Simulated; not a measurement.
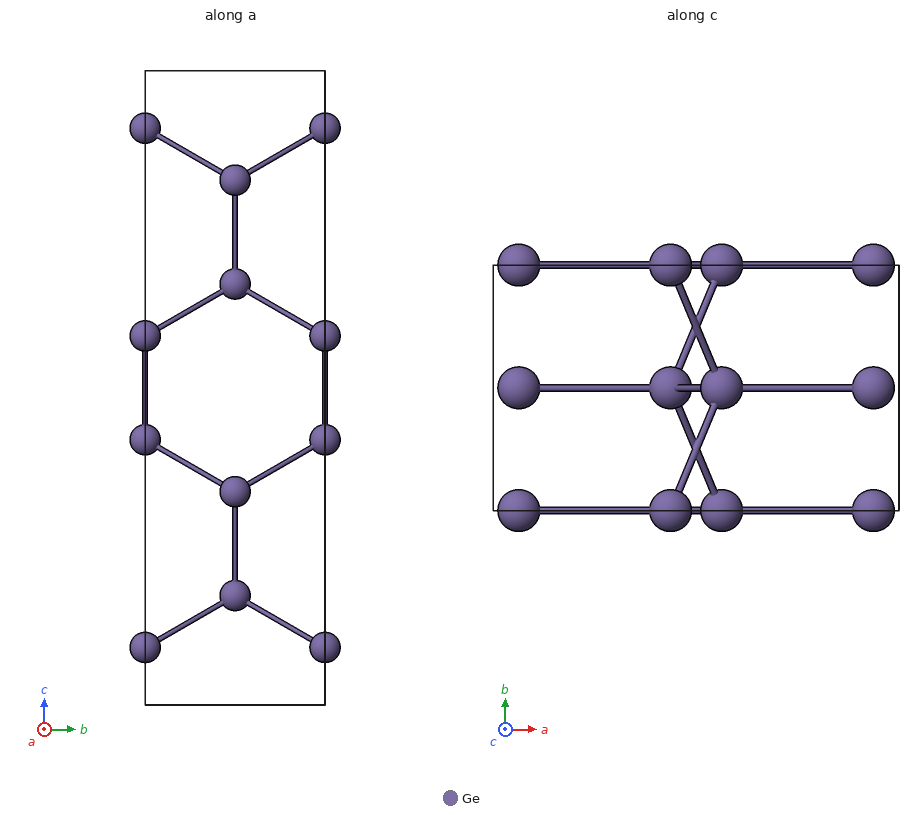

Structure drawing (ball-and-stick), viewed along the a axis and along the c axis. The wireframe shows the conventional unit cell.

Ge, space group Pmma (No. 51), a = 6.60 Å, b = 4.00 Å, c = 14.09 Å, α = 90.00°, β = 90.00°, γ = 90.00°.

Computational set-up: DFT r2SCAN, scalar-relativistic, plane waves, PAW, cutoff 500 eV, k-points about 0.20 Å⁻¹ apart, Gaussian smearing of 0.03 eV, no spin polarisation.

> Classify it as metallic or gapped, with the value.

A semiconductor at this level, with a gap of 0.10 eV on the k-mesh (the true edges may lie between mesh points, so the gap can be somewhat smaller).

> Give the pressure and its sign.

The computed pressure is -0.9 GPa (stretched: it would shrink). The stress isn't hydrostatic: its largest component is 1.9 GPa in size.

The initial geometry was a structure listed in the Materials Project. The crystal was then opened or pressed together across a cut. The program was used for an electronic-structure calculation on it.

At this level of theory the run's own cell isn't at rest (forces up to 1.0 eV/Å), so its distances can differ from those at equilibrium, the more so the softer the solid.

Time and hardware: the r2SCAN single point behind this (16 atoms in its input) took 33 s of wall time on 2 threads of Intel Xeon 6975P-C (Granite Rapids), with a peak memory of 2.4 GiB. Launch command: `dft run input.yaml --threads 2 --pin off --max-ram 5120MiB --backend cpu --events-out ev --progress --plain --runs-dir out`. The host was shared, and the program was a development build.
